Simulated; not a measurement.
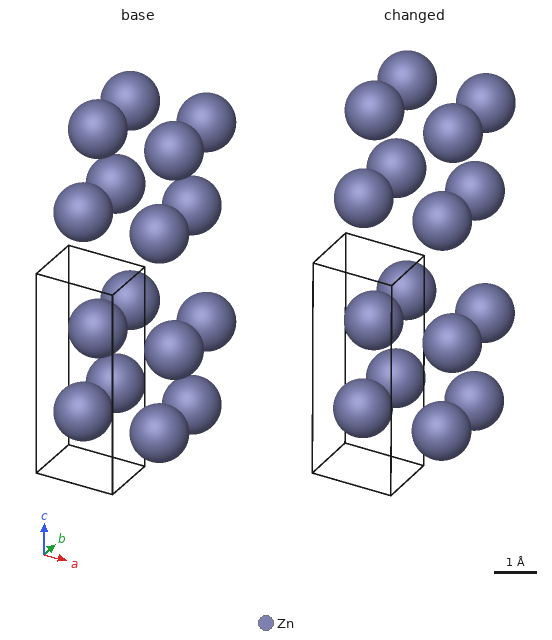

Left: a symmetric starting cell of Zn. Right: the same structure after one change, at the same scale. Style: spheres-only. Shown: the cell of the calculation, repeated 2 × 2 × 2 with one cell outlined, slightly off an axis.

Method: DFT PBE, scalar-relativistic, plane waves, PAW. Settings: plane-wave cutoff 420 eV; k-point mesh 16 × 16 × 8; occupations gaussian; smearing width 0.1 eV; no spin polarisation.

Question: Which change leads from the left to the right?

Answer: The cell is strained by +5.4 % along [0 1 2], +2.8 % along [2 1 0], +0.8 % roughly along [0 3 −1] (volume +9.3 %) and atoms are displaced by 0.06 Å relative to the cell. No relaxation follows. The starting cell wasn't computed here and needn't be at equilibrium, so the pressure needn't be due to the change alone.

Question: And its effect?

Answer: Among the bonded contacts that change: Zn–Zn 2.913 → 2.972 to 3.107 Å, Zn–Zn 2.665 → 2.698 to 2.729 Å. The space group (tolerance 0.01 Å) goes from P6_3/mmc (No. 194) to C2/c (No. 15). The pressure is −4.9 GPa (not all of it need come from the change, since the unchanged cell can be under pressure at this level too). The principal stresses (compression positive) are −3.6 GPa along [0 2 −1], −5.4 GPa along [2 1 0], −5.6 GPa along [0 2 1]. The largest forces, 0.027 eV/Å, act on 2 Zn atoms of the calculation's cell.

Cost: the PBE single point behind this (2 atoms in its input) took 66 s of wall time on one thread (processor not recorded). The command was `dft run input.yaml --threads 1 --pin off --max-ram 1331MiB --backend cpu --events-out ev --progress --plain --runs-dir out`. The program was a development build.
